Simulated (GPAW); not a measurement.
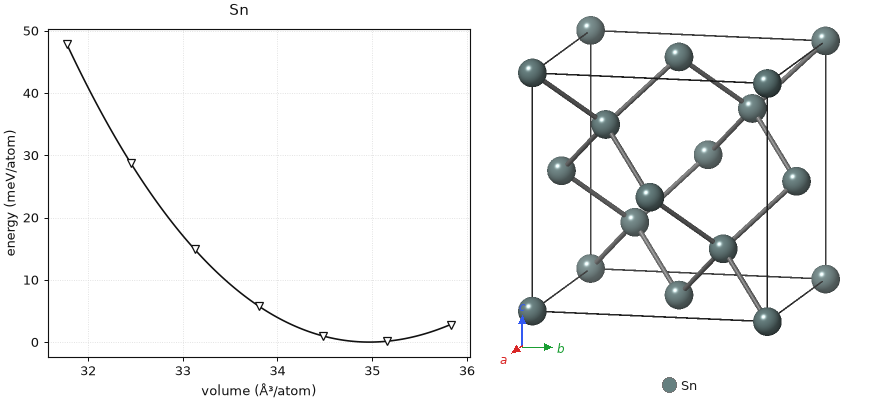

Plotted: energy against volume for Sn, space group Fd-3m (No. 227). The conventional cell is drawn beside the plot.

Starting cell:
```
Sn
1.0
     0.00000    3.23334    3.23334
     3.23334    0.00000    3.23334
     3.23334    3.23334    0.00000
Sn
2
Direct
  0.75000 0.75000 0.75000
  0.50000 0.50000 0.50000
```

Method: PAW DFT in plane waves, on a grid or in atomic orbitals, no spin polarisation; energies at scaled volumes of the given cell, shape and fractions fixed, counted from the fit's minimum, third-order Birch-Murnaghan fit (GPAW 26.7.0). Level: r2SCAN with D4.

k mesh 6×6×6; occupations Fermi–Dirac; smearing width 0.05 eV; potentials GPAW PAW data sets (gpaw data 1.2.1); wave cutoff 600 eV; program settings basis pw.

This calculation gives: equilibrium volume 34.97 Å³/atom and bulk modulus 44.8 GPa.

Now the level changes from r2SCAN with D4 to revPBE with D4. What happens?

The equilibrium volume rises from 34.97 to 35.28 Å³/atom (+0.9 %) and the bulk modulus falls from 44.8 to 40.3 GPa (−10 %).

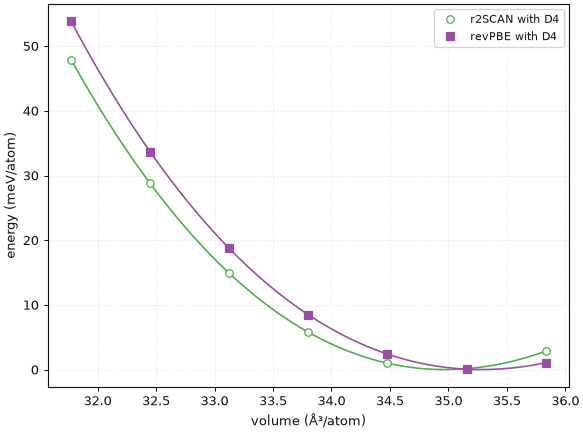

The two results together.

For r2SCAN with D4, limits of the calculation: the fit and the printed pressures may not fully agree, or the minimum may lie near the end of the range.

V0 and the bulk modulus come from third-order Birch–Murnaghan fits.

Wall-clock times with 2 atoms in the input: revPBE+D4 equation of state, 1.9 min; r2SCAN+D4 equation of state, 5.6 min. They ran on one thread of Intel Xeon Platinum 8488C (Sapphire Rapids). The times give a sense of scale, and aren't a controlled comparison. The hosts were shared with other jobs, which can slow a run.
